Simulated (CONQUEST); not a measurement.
# Run report: In, density-of-states run

System: In (slab, 6 atoms in the cell).
Method: Kohn-Sham DFT of a periodic cell, LDA-PZ, PseudoDojo NC LDA, no spin polarisation (CONQUEST 1.3).

The structure derives from a Materials Project entry.

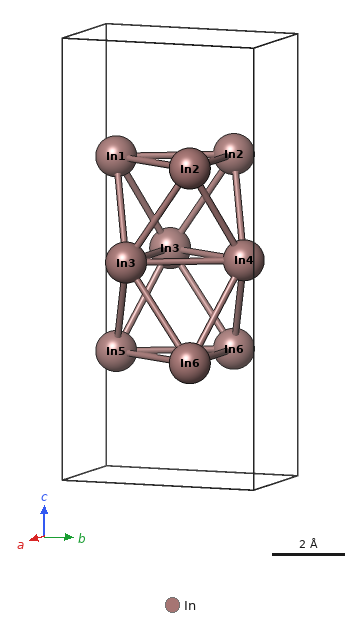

Figure 1. The structure as given in the input (ball-and-stick view of the cell of the calculation, with the vacuum cut short, seen slightly off an axis; atoms are numbered from 1 in the order of the input). An atom can appear more than once, as a periodic image. Near neighbours in the periodic cell (some may lie outside the picture): In has 9 In at 3.34 to 3.36 Å; In has 12 In at 3.34 to 3.36 Å.

Key numbers:

```json
{"quantity": "outcome", "value": "converged"}
{"quantity": "electrons treated", "value": "78"}
{"quantity": "free energy", "value": "−10809.4274 eV"}
{"quantity": "gap on the k-point mesh", "value": "none (metallic)"}
{"quantity": "hardware", "value": "1 thread of INTEL XEON PLATINUM @ 2.30GHz (Emerald Rapids), 24 GiB of memory available, shared host"}
{"quantity": "wall time", "value": "57 s"}
{"quantity": "peak memory", "value": "0.67 GiB"}
```

Notes:

Settings chosen away from the usual ones: General.PartitionMethod set to Hilbert. Further notes kept with the run: read_and_write: Functional in input file differs to pseudopotential but proceeding: 1 -1012. Points of doubt noted for this run: small atomic basis.

The input:
```
IO.Title In
IO.Coordinates coords.dat
IO.FractionalAtomicCoords T
IO.Iprint 2
IO.Iprint_init 1
General.NumberOfSpecies 1
General.PseudopotentialType hamann
General.FunctionalType 1
General.DifferentFunctional T
AtomMove.TypeOfRun static
AtomMove.FullStress T
Grid.GridCutoff 120
DM.SolutionMethod diagon
Diag.MPMesh T
Diag.GammaCentred T
Diag.MPMeshX 5
Diag.MPMeshY 3
Diag.MPMeshZ 1
Diag.kT 0.00183747
minE.SCTolerance 1e-6
SC.MaxIters 100
IO.AtomChargeOutput T
SC.KerkerPreCondition T
SC.KerkerFactor 0.3
SC.LinearMixingFactor 0.3
General.PartitionMethod Hilbert
IO.writeDOS T
IO.write_proj_DOS T
%block ChemicalSpeciesLabel
1 114.820 In
%endblock
```

Command:
```bash
Conquest, then PostProcessCQ with the Process lines added to Conquest_input
```

The program's output:
```
Simulation cell dimensions:     6.3032 a0 x    10.9174 a0 x    38.7567 a0

      Atomic coordinates (a0)
         Atom         X         Y         Z  Species
            1    3.1516    1.8196   24.5837        1
            2   -0.0000    7.2783   24.5837        1
            3    0.0000    3.6391   19.3783        1
            4    3.1516    9.0978   19.3783        1
            5    3.1516    1.8196   14.1729        1
            6   -0.0000    7.2783   14.1729        1

         Monkhorst-Pack mesh:   5 x   3 x   1 gamma-centred
        This calculation includes non-local pseudopotentials,
         with a maximum core radius of      8.31263461

    Job title: In
    Job to be run: static calculation

    Ground state search:
      Support functions represented with PAO basis
      1:1 PAO to SF mapping
      Non-spin-polarised electrons
      Solving for the K matrix using diagonalisation
      Using Fermi-Dirac smearing

    Integration grid size:     32 x   60 x  192

    Integration grid spacing:  0.197 a0 x 0.182 a0 x 0.202 a0

    Number of species:  1
    --------------------------------------------------------
    |   #  mass (au)  Charge (e)  SF Rad (a0)  NSF  Label  |
    --------------------------------------------------------
    |   1    114.820      13.000        8.680    9  In     |
    --------------------------------------------------------
          SCF tolerance:                 0.00000100
          SCF iterations:               100

    The functional used will be LDA PZ81

           radial cut-off to be used is taken to be max PAO cut-off radius for this species:    8.312635

           greatest ang. mom. for making density from PAOs:  2
    Minimum blocs/proc is     5760. Maximum blocs/proc is     5760
    set_atom_dens: In set_atomic_density, electrons :      78.000000000000
 matrix_size & matrix_size_padH =           54          54

    Screened ion int: energy:    -303.529669883478 Ha

    new_SC_potl: Starting.  Tolerance:  0.10000E-05

    PulayMixSC: Starting Pulay mixing, A_up =  0.300 A_dn =  0.300
    PulayMixSC: Spin non-polarised calculation.
    PulayMixSC: with Kerker preconditioning, q0 =  0.300
          Harris-Foulkes Energy            :      -397.241592244408878 Ha
          GroundState Energy (E-(1/2)TS)   :      -397.242391972914049 Ha
          Free Energy (E-TS)               :      -397.243191701419221 Ha
          DFT Total Energy                 :      -397.235742540351225 Ha
          Total number of electrons        :        78.000000000001222
    PulayMixSC: Pulay iteration     1 residual:              0.39103E-03
          Harris-Foulkes Energy            :      -397.240837560802447 Ha
          GroundState Energy (E-(1/2)TS)   :      -397.241634032214961 Ha
          Free Energy (E-TS)               :      -397.242430503627475 Ha
          DFT Total Energy                 :      -397.236111076135103 Ha
          Total number of electrons        :        78.000037861343642
    PulayMixSC: Pulay iteration     2 residual:              0.34675E-03
          Harris-Foulkes Energy            :      -397.237818761712447 Ha
          GroundState Energy (E-(1/2)TS)   :      -397.238598485790817 Ha
          Free Energy (E-TS)               :      -397.239378209869187 Ha
          DFT Total Energy                 :      -397.237507227925164 Ha
          Total number of electrons        :        78.000249670911472
    PulayMixSC: Pulay iteration     3 residual:              0.10005E-03
          Harris-Foulkes Energy            :      -397.237631231255136 Ha
          GroundState Energy (E-(1/2)TS)   :      -397.238409039210751 Ha
          Free Energy (E-TS)               :      -397.239186847166366 Ha
          DFT Total Energy                 :      -397.237522097892736 Ha
          Total number of electrons        :        78.000051030324570
    PulayMixSC: Pulay iteration     4 residual:              0.38599E-04
          Harris-Foulkes Energy            :      -397.237610940352738 Ha
          GroundState Energy (E-(1/2)TS)   :      -397.238387800180249 Ha
          Free Energy (E-TS)               :      -397.239164660007759 Ha
          DFT Total Energy                 :      -397.237491082350630 Ha
          Total number of electrons        :        78.000128199631334
    PulayMixSC: Pulay iteration     5 residual:              0.20566E-04
          Harris-Foulkes Energy            :      -397.237599992516380 Ha
          GroundState Energy (E-(1/2)TS)   :      -397.238376097298215 Ha
          Free Energy (E-TS)               :      -397.239152202080049 Ha
          DFT Total Energy                 :      -397.237501280119488 Ha
          Total number of electrons        :        78.000150971563343
    PulayMixSC: Pulay iteration     6 residual:              0.16405E-04
          Harris-Foulkes Energy            :      -397.237570267592673 Ha
          GroundState Energy (E-(1/2)TS)   :      -397.238344304021780 Ha
          Free Energy (E-TS)               :      -397.239118340450830 Ha
          DFT Total Energy                 :      -397.237525418245696 Ha
          Total number of electrons        :        78.000099565708311
    PulayMixSC: Pulay iteration     7 residual:              0.10690E-04
          Harris-Foulkes Energy            :      -397.237567149685049 Ha
          GroundState Energy (E-(1/2)TS)   :      -397.238340926640603 Ha
          Free Energy (E-TS)               :      -397.239114703596101 Ha
          DFT Total Energy                 :      -397.237529713620518 Ha
          Total number of electrons        :        78.000103317627634
    PulayMixSC: Pulay iteration     8 residual:              0.10143E-04
          Harris-Foulkes Energy            :      -397.237556805635563 Ha
          GroundState Energy (E-(1/2)TS)   :      -397.238329251510265 Ha
          Free Energy (E-TS)               :      -397.239101697385024 Ha
          DFT Total Energy                 :      -397.237555521033244 Ha
          Total number of electrons        :        78.000150671098254
    PulayMixSC: Pulay iteration     9 residual:              0.74420E-05
          Harris-Foulkes Energy            :      -397.237559519741012 Ha
          GroundState Energy (E-(1/2)TS)   :      -397.238331780450267 Ha
          Free Energy (E-TS)               :      -397.239104041159578 Ha
          DFT Total Energy                 :      -397.237562158727883 Ha
          Total number of electrons        :        78.000138313514711
    PulayMixSC: Pulay iteration    10 residual:              0.68483E-05
          Harris-Foulkes Energy            :      -397.237562930591253 Ha
          GroundState Energy (E-(1/2)TS)   :      -397.238335097319123 Ha
          Free Energy (E-TS)               :      -397.239107264047050 Ha
          DFT Total Energy                 :      -397.237566255957802 Ha
          Total number of electrons        :        78.000123568610789
[... 37 further cycles ...]
    PulayMixSC: Pulay iteration    48 residual:              0.13324E-05
          Harris-Foulkes Energy            :      -397.237589124548776 Ha
          GroundState Energy (E-(1/2)TS)   :      -397.238359964290908 Ha
          Free Energy (E-TS)               :      -397.239130804032982 Ha
          DFT Total Energy                 :      -397.237586095705865 Ha
          Total number of electrons        :        78.000121959418138
    PulayMixSC: Pulay iteration    49 residual:              0.12363E-05
          Harris-Foulkes Energy            :      -397.237589108328393 Ha
          GroundState Energy (E-(1/2)TS)   :      -397.238359951904613 Ha
          Free Energy (E-TS)               :      -397.239130795480889 Ha
          DFT Total Energy                 :      -397.237586190166326 Ha
          Total number of electrons        :        78.000123605492277
    PulayMixSC: Pulay iteration    50 residual:              0.12124E-05
          Harris-Foulkes Energy            :      -397.237589118411734 Ha
          GroundState Energy (E-(1/2)TS)   :      -397.238359975031869 Ha
          Free Energy (E-TS)               :      -397.239130831652005 Ha
          DFT Total Energy                 :      -397.237586254042242 Ha
          Total number of electrons        :        78.000128258003656
    PulayMixSC: Pulay iteration    51 residual:              0.11830E-05
          Harris-Foulkes Energy            :      -397.237588962305836 Ha
          GroundState Energy (E-(1/2)TS)   :      -397.238359833067364 Ha
          Free Energy (E-TS)               :      -397.239130703828891 Ha
          DFT Total Energy                 :      -397.237586251654875 Ha
          Total number of electrons        :        78.000129689378085
    PulayMixSC: Pulay iteration    52 residual:              0.11437E-05
          Harris-Foulkes Energy            :      -397.237588390114411 Ha
          GroundState Energy (E-(1/2)TS)   :      -397.238359272902017 Ha
          Free Energy (E-TS)               :      -397.239130155689622 Ha
          DFT Total Energy                 :      -397.237585819097092 Ha
          Total number of electrons        :        78.000121747165380
    PulayMixSC: Pulay iteration    53 residual:              0.10997E-05
          Harris-Foulkes Energy            :      -397.237588601070399 Ha
          GroundState Energy (E-(1/2)TS)   :      -397.238359484888406 Ha
          Free Energy (E-TS)               :      -397.239130368706412 Ha
          DFT Total Energy                 :      -397.237586076058960 Ha
          Total number of electrons        :        78.000119593433169
    PulayMixSC: Pulay iteration    54 residual:              0.10825E-05
          Harris-Foulkes Energy            :      -397.237588306112912 Ha
          GroundState Energy (E-(1/2)TS)   :      -397.238359176235463 Ha
          Free Energy (E-TS)               :      -397.239130046358071 Ha
          DFT Total Energy                 :      -397.237586000011333 Ha
          Total number of electrons        :        78.000125857692325
    PulayMixSC: Pulay iteration    55 residual:              0.10174E-05
          Harris-Foulkes Energy            :      -397.237588457251661 Ha
          GroundState Energy (E-(1/2)TS)   :      -397.238359317273080 Ha
          Free Energy (E-TS)               :      -397.239130177294498 Ha
          DFT Total Energy                 :      -397.237586220968240 Ha
          Total number of electrons        :        78.000124569883056
    PulayMixSC: Pulay iteration    56 residual:              0.10019E-05
          Harris-Foulkes Energy            :      -397.237588438109697 Ha
          GroundState Energy (E-(1/2)TS)   :      -397.238359262863355 Ha
          Free Energy (E-TS)               :      -397.239130087616957 Ha
          DFT Total Energy                 :      -397.237586404932756 Ha
          Total number of electrons        :        78.000120685804362
    PulayMixSC: Pulay iteration    57 residual:              0.97083E-06
    PulayMixSC: Reached SCF tolerance of  0.97083E-06 after     57 iterations
      | Number of electrons      =        78.000121
      |* band energy as 2Tr[K.H] =       -46.039667238088747 Ha
      |  screened ion-ion energy =      -303.529669883478277 Ha
      |  Ha correction           =         1.407045147231657 Ha
      |  XC correction           =       -49.075311552128476 Ha
      | GS Energy as E-(1/2)TS   =      -397.238359262863355 Ha
      | Free Energy as E-TS      =      -397.239130087616957 Ha
      |* Harris-Foulkes energy   =      -397.237588438109697 Ha
      |* DFT total energy        =      -397.237586404932756 Ha
      |  estimated accuracy      =        -0.000002033176941 Ha
    get_E_and_F: Change in energy during last step of electronic optimisation:  0.19142E-07

    BIBLIOGRAPHY: Please consider citing the following references in the conquest.bib file

    CONQUEST:         Bowler2002pt, Miyazaki2004, Nakata2020
    Basis:            Bowler2019
    DM:               Bowler:2006xr
    Pseudopotentials: Hamann2013, Bowler2019
    XC functional:    Perdew1981

    Warnings written to file Conquest_warnings; please check
```

File coords.dat:
```
    6.3031527308     0.0000000000     0.0000000000
    0.0000000000    10.9173807771     0.0000000000
    0.0000000000     0.0000000000    38.7566631696
6
  0.4999999950   0.1666666650   0.6343094380 1 T T T
  0.9999999950   0.6666666650   0.6343094380 1 T T T
  0.0000000050   0.3333333350   0.5000000000 1 T T T
  0.5000000050   0.8333333350   0.5000000000 1 T T T
  0.4999999950   0.1666666650   0.3656905620 1 T T T
  0.9999999950   0.6666666650   0.3656905620 1 T T T
```

File PostProcessCQ.log:
```
CONQUEST charge density conversion and STM image simulation

D. R. Bowler (UCL) and A. Nakata (NIMS)

  Creating projected density of states (pDOS); also generating DOS

  Calculating density of states (DOS)
    Reading k-points from eigenvalues file, not setting from input file
    Fermi level:     -0.15513 Ha   (=    -4.221 eV)
  Reading bands between   -0.100E+13Ha and    0.100E+13Ha
  Bands     1 to    54 were written out by CONQUEST
  DOS lower limit set by user:     -0.95510 Ha
  DOS upper limit set by user:      0.34490 Ha
  Sigma set by user:     0.005000 Ha
  Dividing DOS into   301 bins of width     0.004467 Ha
 iDOS_low is    0.0000000000000000
  DOS between      -0.975 Ha and Ef integrates to       78.000 electrons
  DOS between      -0.975 Ha and       0.365 Ha integrates to      108.000 electrons

  Calculating projected density of states (DOS)
    Resolving in l
    Producing pDOS for all atoms in cell
  Opening block file: hilbert_make_blk.dat
  Original run on        1 processors
  Results of integrating pDOS between      -0.975 and       0.365 Ha (electrons per atom).
       Atom       Total        l=0        l=1        l=2
          1      12.972      1.700      1.291      9.981
          2      12.972      1.700      1.291      9.981
          3      13.056      1.593      1.486      9.976
          4      13.056      1.593      1.486      9.976
          5      12.972      1.700      1.291      9.981
          6      12.972      1.700      1.291      9.981
  Integrated pDOS:      78.000 electrons
```

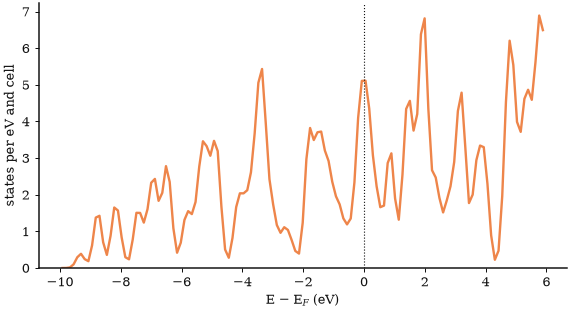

Figure 2. Density of states from the levels on the mesh of the run, whose fine structure reflects that mesh, with energies from the Fermi level of the run. At the top of the window the curve may fall because the computed bands end.
